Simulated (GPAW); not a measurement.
System: BaO (space group Fm-3m).

Calculation (GPAW 26.7.0): PAW DFT in plane waves, on a grid or in atomic orbitals, no spin polarisation; energies at scaled volumes of the given cell, shape and fractions fixed, counted from the fit's minimum, third-order Birch-Murnaghan fit. All runs: no spin polarisation.

k mesh 7×7×7; occupations Fermi–Dirac; smearing width 0.05 eV; potentials PAW data sets made by gpaw setup for the functional; wave cutoff 800 eV.

What does the calculation give for the pressure against volume, with one curve for each functional? The cases: PBEsol; OLYP + D3; PW91 + D3(BJ).

The fitted equilibrium volumes, smallest first, are PBEsol 21.028, PW91 + D3(BJ) 21.545, OLYP + D3 21.759 Å³/atom. The fitted bulk moduli, smallest first, are OLYP + D3 59.9, PW91 + D3(BJ) 72.6, PBEsol 76.9 GPa. For PBEsol, the pressure falls from 6.56 GPa at volume 19.55 Å³/atom to −3.33 GPa at 22.04 Å³/atom, and changes sign near 21.01 Å³/atom. For OLYP + D3, the pressure falls from 8.08 GPa at volume 19.55 Å³/atom to −0.80 GPa at 22.04 Å³/atom, and changes sign near 21.74 Å³/atom.

PBEsol:
```tsv
volume (Å³/atom)	pressure (GPa)
19.55	6.56
19.96	4.41
20.38	2.50
20.80	0.79
21.21	-0.74
21.63	-2.11
22.04	-3.33
```

OLYP + D3:
```tsv
volume (Å³/atom)	pressure (GPa)
19.55	8.08
19.96	6.15
20.38	4.44
20.80	2.90
21.21	1.53
21.63	0.30
22.04	-0.80
```

PW91 + D3(BJ):
```tsv
volume (Å³/atom)	pressure (GPa)
19.55	8.76
19.96	6.52
20.38	4.51
20.80	2.71
21.21	1.10
21.63	-0.35
22.04	-1.65
```

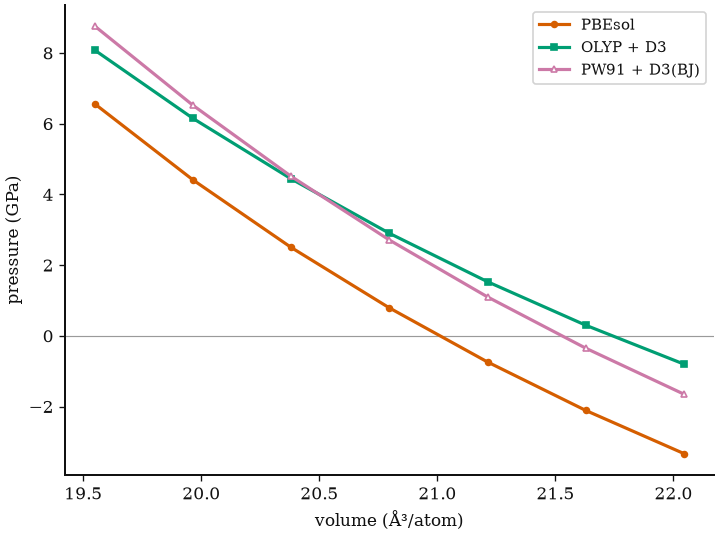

Wall time of the runs with 2 atoms in the input: OLYP+D3 equation of state, 89 s; PW91+D3(BJ) equation of state, 1.8 min; PBEsol equation of state, 1.9 min. They ran on one thread of AMD EPYC 7R43 (Zen 3). This isn't a like-for-like benchmark. The hosts were shared with other jobs, which can slow a run.
